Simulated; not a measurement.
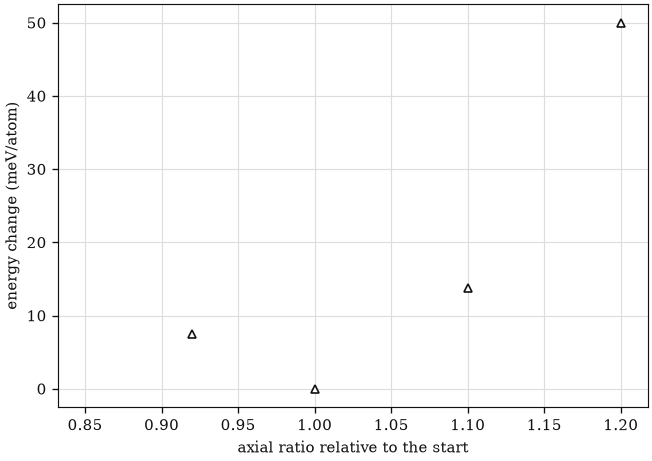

The figure shows the energy change against relative axial ratio for KI, space group Cmcm (No. 63).

Structure:
```
CELL_PARAMETERS angstrom
2.51266 -4.25523 0.00000
2.51266 4.25523 0.00000
0.00000 0.00000 8.67659
ATOMIC_POSITIONS crystal
K 0.50000 0.50000 0.50000
K 0.50000 0.50000 0.00000
I 0.84023 0.15977 0.25000
I 0.15977 0.84023 0.75000
```

Calculation: deformation of a crystal at fixed volume, lengths along the axis scaled against those across it, fractional coordinates fixed, by plane-wave density functional theory with PAW datasets, free energies less that of the undisturbed cell; scalar-relativistic. Level: LDA, no spin polarisation.

| setting | value |
| --- | --- |
| wave cutoff | 420 eV |
| k mesh | 6×6×4 |
| occupations | Gaussian |
| smearing width | 0.05 eV |
| k shift | (0, 0, 0) (mesh steps) |
| start | as given |
| path | axial |
| axis direction | (0, 0, 1) (Cartesian unit vector) |

The point at relative axial ratio 0.85 is left out of the plot. What does the calculation give there?

| axial ratio relative to the start | energy change (meV/atom) |
| --- | --- |
| 0.85 | 30.22 |

Limits of the calculation: reference crystal is not relaxed; the atomic fractions, and in a volume scan the shape, are frozen while scaling, which makes layered, chain and framework solids too stiff.

Timing: 5 of the runs behind this (LDA single point; inputs of 4 atoms) took 18 to 19 s of wall time each (median 19 s), on one thread (processor not recorded). The program was a development build.
